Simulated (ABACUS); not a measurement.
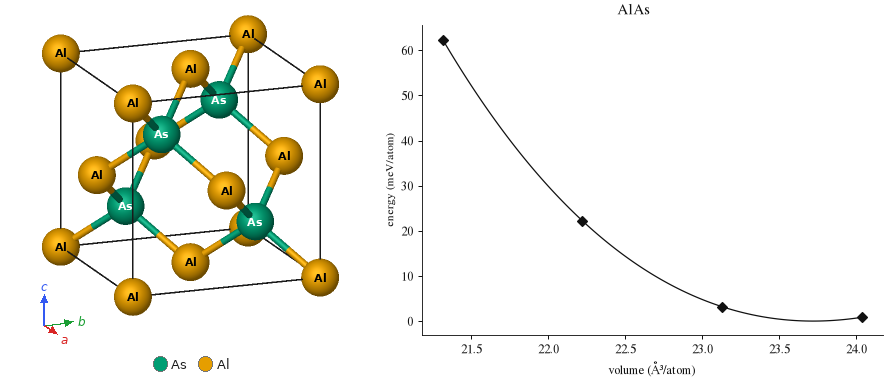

Caption: Energy against volume for AlAs, space group F-43m (No. 216). The conventional cell is drawn beside the plot.

A third-order Birch–Murnaghan fit gives V0 = 23.72 Å³/atom, B0 = 65.8 GPa and B′ = 5.1. The energy falls from 62.38 meV/atom at volume 21.31 Å³/atom to 0.84 meV/atom at 24.04 Å³/atom.

Calculation (ABACUS 3.10.1): DFT in plane waves or numerical atomic orbitals with pseudopotentials, spinors without magnetism; energies at scaled volumes of the given cell, shape and fractions fixed, counted from the fit's minimum, third-order Birch-Murnaghan fit. Level: PBE, spin-orbit coupling, no spin polarisation.

- k mesh: 5×5×5
- occupations: Fermi–Dirac
- smearing width: 0.05 eV
- potentials: PseudoDojo NC FR 0.4 PBE stringent
- wave cutoff: 1429 eV
- density cutoff: 5714 eV
- program settings: basis DZP

Cell as given: a = 4.003 Å, b = 4.003 Å, c = 4.003 Å, α = 60.00°, β = 60.00°, γ = 60.00°; 2 atoms.

Caveats: home made orbitals.

Input of the run:
```
INPUT_PARAMETERS
suffix              AlAs
calculation         scf
basis_type          lcao
pseudo_dir          ./
orbital_dir         ./
latname             fcc
symmetry            0
dft_functional      pbe
ecutwfc             105
pseudo_rcut         10
nspin               4
nbands              34
ks_solver           genelpa
smearing_method     fd
smearing_sigma      0.00367493
scf_thr             1e-07
scf_nmax            100
mixing_type         broyden
mixing_beta         0.4
cal_force           1
cal_stress          1
noncolin            0
lspinorb            1
out_mul             1
```

Run as:
```bash
OMP_NUM_THREADS=1 mpirun -np 4 abacus > log
```

Timing: 5 timed runs behind this (PBE equation of state with spin-orbit coupling; inputs of 2 atoms) took 19 to 89 s of wall time each (median 21 s), on 4 MPI ranks of Intel Xeon Platinum 8488C (Sapphire Rapids). The hosts were shared with other jobs, which can slow a run.
